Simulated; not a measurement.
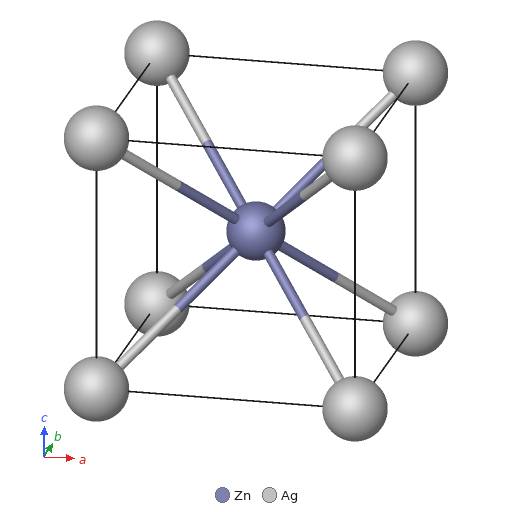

System: ZnAg, space group Pm-3m (No. 221). The picture shows the cell.

Structure:
```yaml
crystal:
  lattice:
    - [3.18281, 0.00000, 0.00000]
    - [0.00000, 3.18281, 0.00000]
    - [0.00000, 0.00000, 3.18281]
  atoms:
    - { symbol: Zn, position: [0.50000, 0.50000, 0.50000] }
    - { symbol: Ag, position: [0.00000, 0.00000, 0.00000] }
```

Computed with an electronic-structure code: plane-wave density functional theory, PAW datasets, Methfessel-Paxton smearing 0.2 eV: electron-phonon coupling from a displaced supercell and closed forms of the transition temperature against the Coulomb pseudopotential; spin fluctuations left out. Level: PBE, no spin polarisation.

PAW set soft_2; wave cutoff 420 eV; k mesh 10×10×10; supercell (2, 2, 2); fine mesh 20×20×20.

Predict the Tc by McMillan against Coulomb pseudopotential μ*. The Coulomb pseudopotential μ* takes the values 0.08, 0.10, 0.12, 0.13, 0.14, 0.16, 0.20.

The Tc by McMillan falls from 0.51 K at Coulomb pseudopotential μ* 0.08 to 0.00 K at 0.20. The electron-phonon coupling λ is 0.374. The logarithmic mean phonon energy is 9.43 meV. The density of states at the Fermi level, per spin, is 0.255 1/eV/cell.

```tsv
Coulomb pseudopotential μ*	Tc by McMillan (K)
0.08	0.51
0.10	0.30
0.12	0.16
0.13	0.11
0.14	0.08
0.16	0.03
0.20	0.00
```

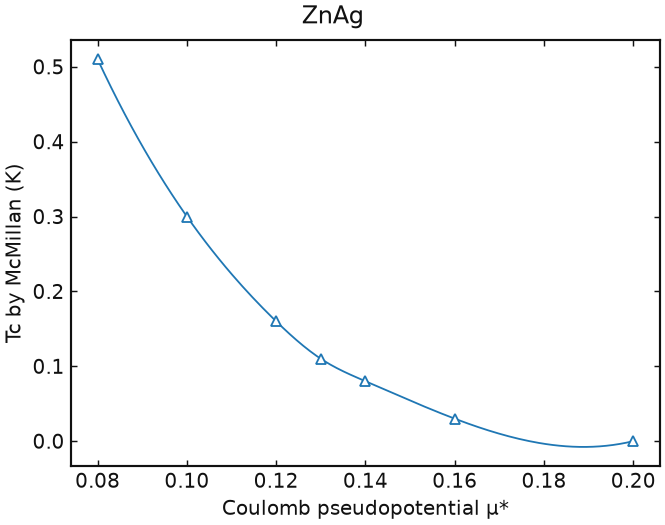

Limits of the calculation: not converged in the fine mesh; small supercell, couplings not converged in it.

The PBE phonon run behind this needed 49 s of wall time on 8 threads of Arm Neoverse V1, with a peak memory of 2.3 GiB. Command: `dft run input.yaml --threads 8 --pin off --max-ram 15360MiB --backend cpu --events-out ev --progress --plain --runs-dir out`. The host was shared, and the program was a development build.
